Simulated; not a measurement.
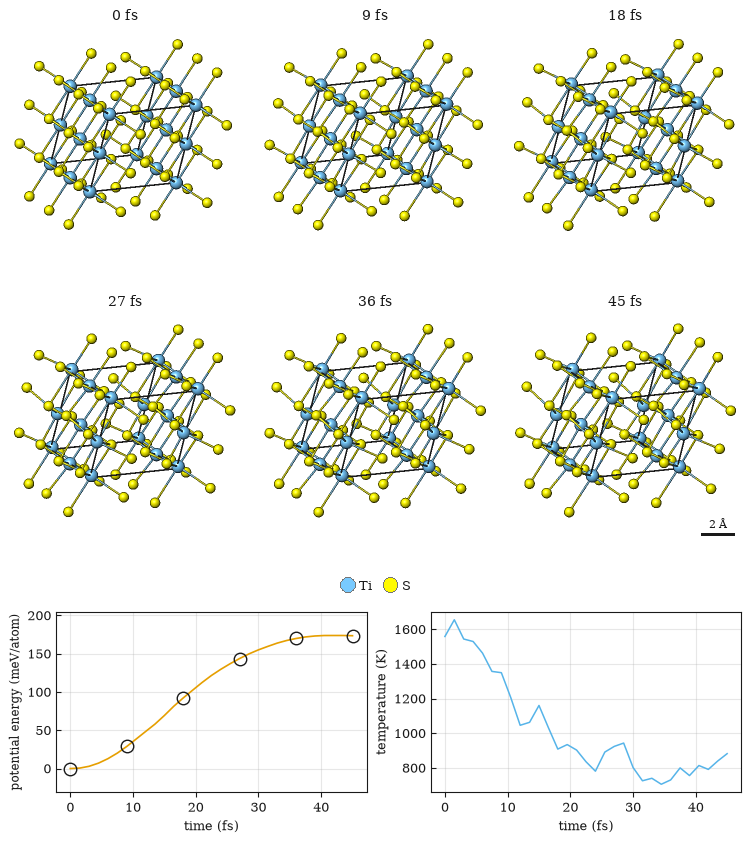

First-principles dynamics of a 12-atom cell of TiS₂ (built on the measured structure type), 45 fs long. Frames and the history of the run. A ball-and-stick model of the reduced simulation cell, seen slightly off an axis. Bonds to atoms that aren't drawn are left out. Lengths and directions refer to the drawn axes.

Level of theory: DFT, PBE, plane waves, PAW. Run with plane-wave cutoff 420 eV; k-point mesh 3 × 3 × 3; Fermi-Dirac smearing 0.146 eV; Langevin thermostat and barostat (NPT); set temperature 1700 K; time step 1.5 fs.

Input file:
```yaml
crystal:
  lattice:
    - [5.8961587158, -3.4108305092, 0.3697281176]
    - [5.8961587158, 3.4108305092, 0.3697281176]
    - [-0.3590130491, 0.0, 5.7303376496]
  atoms:
    - { symbol: Ti, position: [0.0, 0.0, 0.0] }
    - { symbol: S, position: [0.3333263071, 0.3333263071, 0.2447790112] }
    - { symbol: S, position: [0.1666736929, 0.1666736929, 0.7552209888] }
    - { symbol: Ti, position: [0.0, 0.5, 0.0] }
    - { symbol: S, position: [0.3333263071, 0.8333263071, 0.2447790112] }
    - { symbol: S, position: [0.1666736929, 0.6666736929, 0.7552209888] }
    - { symbol: Ti, position: [0.5, 0.0, 0.0] }
    - { symbol: S, position: [0.8333263071, 0.3333263071, 0.2447790112] }
    - { symbol: S, position: [0.6666736929, 0.1666736929, 0.7552209888] }
    - { symbol: Ti, position: [0.5, 0.5, 0.0] }
    - { symbol: S, position: [0.8333263071, 0.8333263071, 0.2447790112] }
    - { symbol: S, position: [0.6666736929, 0.6666736929, 0.7552209888] }
kpoints:
  mp_grid: { grid: [3, 3, 3] }
hamiltonian:
  xc: pbe
scf:
  occupations: { method: fermi_dirac, width: 0.146 }
md:
  ensemble: npt_langevin
  temperature: 1700
  timestep: 1.5
  n_steps: 30
  initial_velocities: maxwell_boltzmann
  seed: 9254
```

Run as
```bash
dft run input.yaml --threads 4 --pin off --max-ram 3686MiB --backend cpu --events-out ev --progress --plain --runs-dir out
```

Describe the run.

In the second half of the run the atoms are, in the root-mean-square, this far from where they began (common drift taken out): S 0.26 Å, Ti 0.21 Å. The run lasts only 45 fs, too short to tell vibration from diffusion. The mean temperature in the second half is 810 K (standard deviation 70 K). That is still far from the set 1700 K: the thermostat hasn't settled it within this run. The potential energy still changes at the end, so equilibrium isn't shown. The potential energy in the second half lies on average 159 meV per atom above the first frame. The mean pressure there is 1.5 GPa. The volume ends +2.5 % from the start.

Limits of the set-up: without a dispersion correction the spacing of layers or molecules that only dispersion holds together is unreliable.

The run took 67 s on 4 threads of Intel(R) Xeon(R) 6975P-C (Granite Rapids), on a shared host, peak memory 0.86 GiB.
